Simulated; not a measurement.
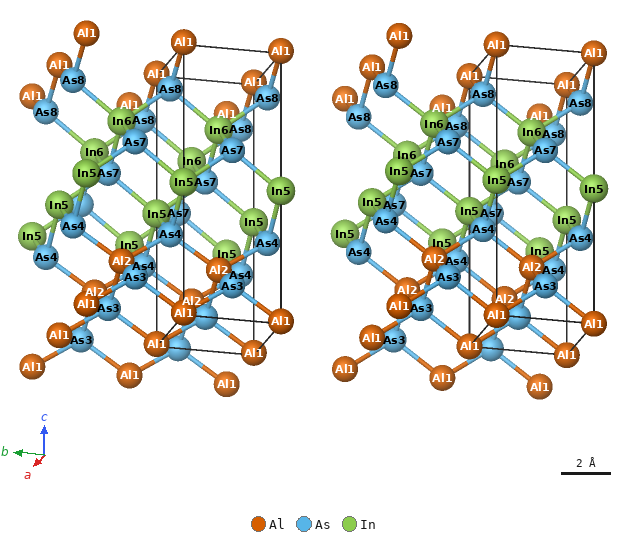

Two geometries of crystalline AlInAs₂ (set up in P-4m2), drawn at one scale. One is the start of a relaxation, the other its converged end. A ball-and-stick model of the cell of the calculation, repeated 2 × 2 × 1 with one cell outlined, seen from a free direction.

Method: DFT PBEsol, scalar-relativistic, plane waves, PAW. (plane-wave cutoff 420 eV; k-point mesh 8 × 8 × 4; occupations gaussian; smearing width 0.1 eV; no spin polarisation; cell and atoms relaxed; force threshold 0.01 eV/Å; at most 45 steps)

Which one is relaxed?

The left one is the relaxed one. Case: superlattice of 2 and 2 planes along [0 0 1]. The largest moves relative to the cell, 0.23 Å, are those of As4 and As8. As4 goes along −c. Largest moves by element: As 0.23 Å, In 0.11 Å, Al 0.10 Å. The volume changes by −0.2 %, with a = b 4.158 → 4.154 Å (−0.1 %), c 11.762 → 11.764 Å (0.0 %). Among the contacts that change: Al1–As8 2.547 → 2.475 Å, As4–In5 2.547 → 2.616 Å, In5–As7 2.547 → 2.607 Å, Al1–As3 2.547 → 2.487 Å. Bond angles that change, for instance: As8–Al1–As8 109.5° → 114.1°, Al2–As4–Al2 109.5° → 114.1°, As4–In5–As4 109.5° → 105.1°. The space group stays P-4m2 (No. 115). After 3 accepted moves (4 points after the start) the energy has fallen by 0.315 eV per cell of the calculation. Largest force component: 1.4 eV/Å at the start, 0.0022 eV/Å at the end. The pressure goes from 0.55 to −0.01 GPa. At 1 point the geometry stayed and the basis and grid were re-selected for the new cell (energy shift of 0.1 meV per cell of the calculation at most each time).

Timing: the PBEsol cell relaxation behind this (8 atoms in its input) took 4.4 min on 2 threads of Intel Xeon at 2.5 GHz (Skylake/Cascade Lake), with a peak memory of 0.74 GiB. The command was `dft run input.yaml --threads 2 --pin off --max-ram 5120MiB --backend cpu --events-out ev --progress --plain --runs-dir out`. The host was shared with other jobs. The program was a development build.
